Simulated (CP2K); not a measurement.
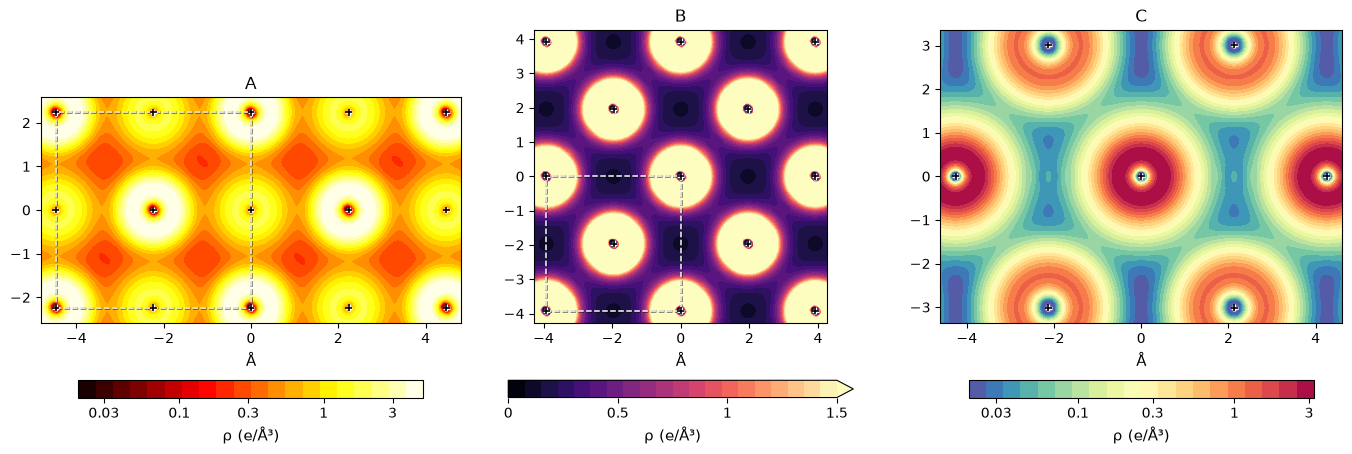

The valence charge density (pseudo) of 3 systems, each on a plane through atoms (crosses mark nuclei in the plane).

All numbers below come from CP2K 2026.2, Kohn-Sham DFT of a periodic cell, PBEsol, GTH-PBE with UZH-TZVP basis.

System 1: CsAu, the (011̄) plane of the conventional cell. Space group Pm-3m.

System 2: NbC, the (100) plane of the conventional cell. Space group Fm-3m.

System 3: Pt, the (001) plane of the conventional cell. Space group Fm-3m.

```
Pt
1.0
     2.77313    1.60107   -2.26425
     0.00000    3.20214    2.26425
     2.77313   -1.60107    2.26425
Pt
4
Direct
  0.00000 0.00000 0.00000
  0.00000 0.50000 0.50000
  0.50000 0.50000 0.00000
  0.50000 0.00000 0.50000
```

Question: Match each panel to its system.

Answer: Panel A is system 2, NbC: the plane holds Nb and C. Nb–C (2.23 Å): ρ is about 0.56 e/Å³ halfway. Panel B is system 3, Pt: the plane holds Pt. Pt–Pt (2.77 Å): ρ at the midpoint is about 0.42 e/Å³. Panel C is system 1, CsAu: the plane holds Au and Cs. Cs–Au (3.69 Å): ρ is about 0.07 e/Å³ halfway.

Run times: 3 timed runs behind this (PBEsol single point) took 26 s to 2.5 min of wall time each, on one thread of various Arm Neoverse and Intel Xeon processors. Launch command of the longest: `OMP_NUM_THREADS=1 cp2k.psmp -i nbc_scf.inp -o nbc_scf.out`. The hosts were shared with other jobs.
